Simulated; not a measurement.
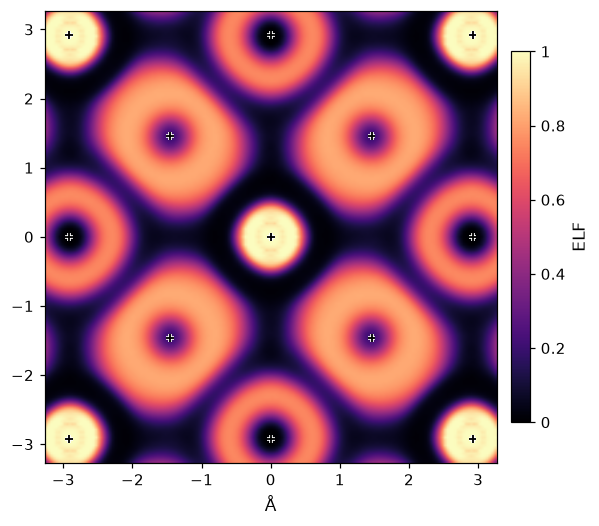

The electron localisation function on a plane through atoms (crosses mark nuclei in the plane).

Method: DFT r2SCAN, scalar-relativistic, plane waves, PAW.

Candidates:
A. Li$_{3}$TaO$_{4}$, a = 5.84 Å, b = 5.84 Å, c = 5.25 Å, α = 90.00°, β = 123.82°, γ = 90.00°. Space group C2; a structure from a database of computed crystals, not necessarily the ambient phase; changed on purpose from its base cell (atom 2 (Li) moved +0.375 A towards its neighbour atom 3 (Li) at 2.920 A); not relaxed (largest force 1.4 eV/Å); computed pressure about −5 GPa in this cell.
B. MgS, a = 4.03 Å, b = 4.03 Å, c = 6.46 Å, α = 90.00°, β = 90.00°, γ = 120.00°. Space group P6₃mc.
C. BN, a = 2.55 Å, b = 2.55 Å, c = 4.23 Å, α = 90.00°, β = 90.00°, γ = 120.00°. Space group P6₃mc; a structure from a database of computed crystals, not necessarily the ambient phase; computed pressure about −5 GPa in this cell.

Q: Which candidate gave the map?

A: Candidate A: Li$_{3}$TaO$_{4}$ on the (001) plane of the conventional cell, which holds Li, Ta and O. Li–O (2.06 Å): the ELF peaks at about 0.80 in the valence shell of O, 0.6 Å from its nucleus, and falls to about 0 next to Li (a closed-shell, largely ionic contact). Ta–O (2.06 Å): the ELF peaks at about 0.80 in the valence shell of O, 0.6 Å from its nucleus, and drops to about 0.20 between the two atoms (no shared electron pair shows on this line).

Wall time of the runs: r2SCAN cell relaxation (4 atoms), 76 s on one thread; r2SCAN single point (2 runs, 4 to 8 atoms), 10 s to 3.4 min each on 2 threads. They ran on Intel Xeon at 2.5 GHz (Skylake/Cascade Lake). Launch command of the longest: `dft run input.yaml --threads 2 --pin off --max-ram 5120MiB --backend cpu --events-out ev --progress --plain --runs-dir out`. Each time covers all that its run computed. The hosts were shared, and the program was a development build.
